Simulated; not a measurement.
Te₂Mo

The calculation's input:

```
crystal:
  lattice:
    - [3.1070264337, 0.0, 0.0]
    - [-1.5535132169, 2.6907638218, 0.0]
    - [0.0, 0.0, 6.7684820568]
  atoms:
    - { symbol: Te, position: [0.3333333333, 0.6666666667, 0.731624439] }
    - { symbol: Te, position: [0.3333333333, 0.6666666667, 0.268375561] }
    - { symbol: Mo, position: [0.0, 0.0, 0.0] }
basis:
  ecutwfc: 420
kpoints:
  mp_grid: { grid: [18, 18, 6] }
hamiltonian:
  xc: pbesol
scf:
  occupations: { method: gaussian, width: 0.1 }
output:
  forces: true
  stress: true
  eigenvalues: true
  write_density: true
  write_potential: true
  elf: true
  volumetric_format: npy
relax:
  adjacent_minimum: "off"
  f_tol: 0.008
  max_steps: 50
  cell: { stress_tol: 0.08, p_target: 50.0 }
```

Launched as:

```sh
dft run input.yaml --threads 1 --pin off --max-ram 2560MiB --backend cpu --events-out ev --progress --plain --runs-dir out
```

Below, planes, directions and counts refer to the conventional cell (a = 3.01 Å, b = 3.01 Å, c = 6.83 Å, α = 90.00°, β = 90.00°, γ = 120.00°).

The fields are those of the relaxed geometry.

Space group P-6m2; a cell that goes back to a database of computed crystals (as listed there, or changed since), not necessarily the ambient phase; computed pressure about 50 GPa in this cell; computed without spin polarisation.

Computed with an electronic-structure code, DFT PBEsol, scalar-relativistic, plane waves, PAW.

> What can the converged valence pseudo-density and electron localisation function tell about the bonding?

Te–Mo (2.59 Å): the density is about 0.53 e/Å³ at the midpoint; the ELF is about 0.45 at the midpoint.
Te–Te (2.97 Å): ρ is about 0.29 e/Å³ halfway; the ELF is about 0.30 at the midpoint.

> Metal or insulator at this level of theory?

It has no gap at the Fermi level in this calculation; for some compounds with open d or f shells that is a failure of the functional, or of the magnetic order tried, and not a property.

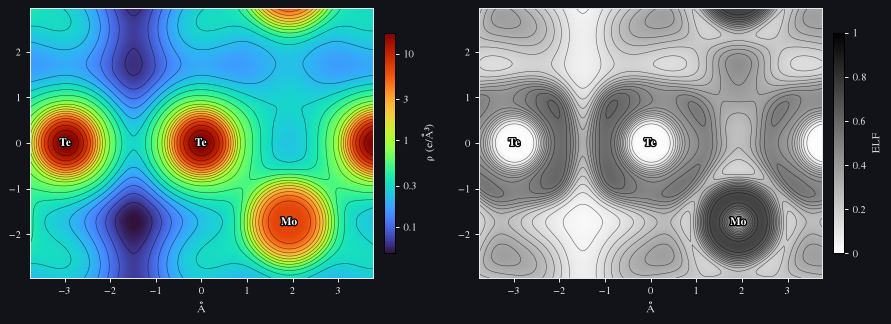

Computed valence pseudo-density and electron localisation function on the (110) plane of the conventional cell, in this order. 

Core electrons are frozen (PAW), and the valence fields are smoothed inside the atomic spheres.

Run time: the run behind this (3 atoms in its input) needed 3.3 min (wall time) on one thread of Arm Neoverse V1, with a peak memory of 0.47 GiB. The host was shared, and the program was a development build.
